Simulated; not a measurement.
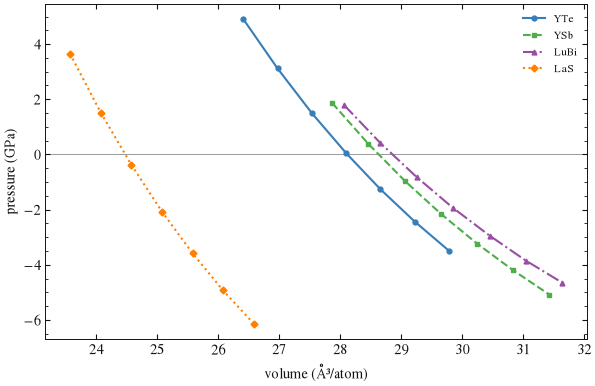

The plot gives the computed pressure against volume, with one curve for each compound, for LaS, LuBi, YSb and YTe (all in space group Fm-3m (No. 225)).

Calculation: plane-wave DFT, no spin polarisation; energies at scaled volumes of the given cell, shape and fractions fixed, counted from the fit's minimum, third-order Birch-Murnaghan fit. Level: PBEsol.

| setting | value |
| --- | --- |
| k mesh | 8×8×8 |
| occupations | Fermi–Dirac |
| smearing width | 0.05 eV |
| potentials | built-in PAW |
| wave cutoff | 420 eV |
| density cutoff | 1680 eV |

Order the curves by fitted equilibrium volume, smallest first.

Answer. LaS 24.472, YTe 28.114, YSb 28.626, LuBi 28.847 Å³/atom.

Order the curves by fitted bulk modulus, smallest first.

Answer. LuBi 61.0, YSb 65.6, YTe 68.6, LaS 89.5 GPa.

For YTe: how does the pressure vary with volume?

Answer. It falls from 4.91 GPa at volume 26.41 Å³/atom to −3.49 GPa at 29.78 Å³/atom, and changes sign near 28.12 Å³/atom.

Caveats: spin-orbit coupling left out, heavy elements (LuBi).

Timing: 4 timed runs behind this (PBEsol equation of state; inputs of 2 atoms) took 4.7 to 20 s of wall time each, on 1 to 2 threads of various Arm Neoverse and Intel Xeon processors. The hosts were shared with other jobs. The program was a development build.
